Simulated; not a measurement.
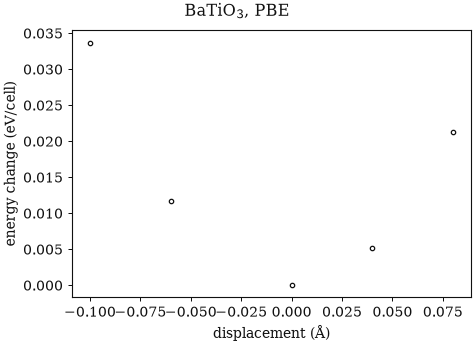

Plotted: energy change against displacement for BaTiO₃, space group Amm2 (No. 38).

Structure:
```
CELL_PARAMETERS angstrom
4.00822 0.00000 0.00000
0.00000 2.87328 2.88592
0.00000 -2.87328 2.88592
ATOMIC_POSITIONS crystal
Ba 0.00000 0.00808 0.00808
Ti 0.50000 0.51971 0.51971
O 0.00000 0.49163 0.49163
O 0.50000 0.49381 0.98300
O 0.50000 0.98300 0.49381
```

Method: one atom of a crystal moved along a line, all else fixed, by plane-wave density functional theory with PAW datasets, free energies less that of the undisturbed cell, pressure positive in compression; scalar-relativistic. Level: PBE+U, no spin polarisation.

wave cutoff 420 eV; k mesh 6×6×6; occupations Gaussian; smearing width 0.05 eV; k shift (0, 0, 0) (mesh steps); start relaxed; moved atom 3; direction (−0.9968, 0, 0.08061) (Cartesian unit vector).

From this curve and the settings, what does the calculation give for the force along the direction (sum over moved atoms), pressure and gap on the k mesh at the same points?

The force along the direction (sum over moved atoms) falls from 0.71 eV/Å at displacement −0.10 Å to −0.55 eV/Å at 0.08 Å, and changes sign near 0.00 Å. The pressure goes from 0.706 GPa at displacement −0.10 Å to 0.473 GPa at 0.08 Å, not monotonically, with a low of 0.008 GPa at 0.00 Å. The gap on the k mesh stays open and runs from 2.605 eV at displacement −0.10 Å to 2.573 eV at 0.08 Å, with its least value, 2.516 eV, at 0.00 Å.

| displacement (Å) | force along the direction (sum over moved atoms) (eV/Å) | pressure (GPa) | gap on the k mesh (eV) |
| --- | --- | --- | --- |
| −0.10 | 0.71 | 0.706 | 2.605 |
| −0.06 | 0.40 | 0.256 | 2.549 |
| 0.00 | 0.00 | 0.008 | 2.516 |
| 0.04 | −0.26 | 0.126 | 2.531 |
| 0.08 | −0.55 | 0.473 | 2.573 |

Timing: 5 of the runs behind this (PBE+U single point; inputs of 5 atoms) took 17 to 18 s of wall time each (median 18 s), on one thread of Arm Neoverse V2. Launch command: `dft run input.yaml --threads 1 --pin off --max-ram 2560MiB --backend cpu --events-out ev --progress --plain --runs-dir out`. The hosts were shared, so the times are rough. The program was a development build.
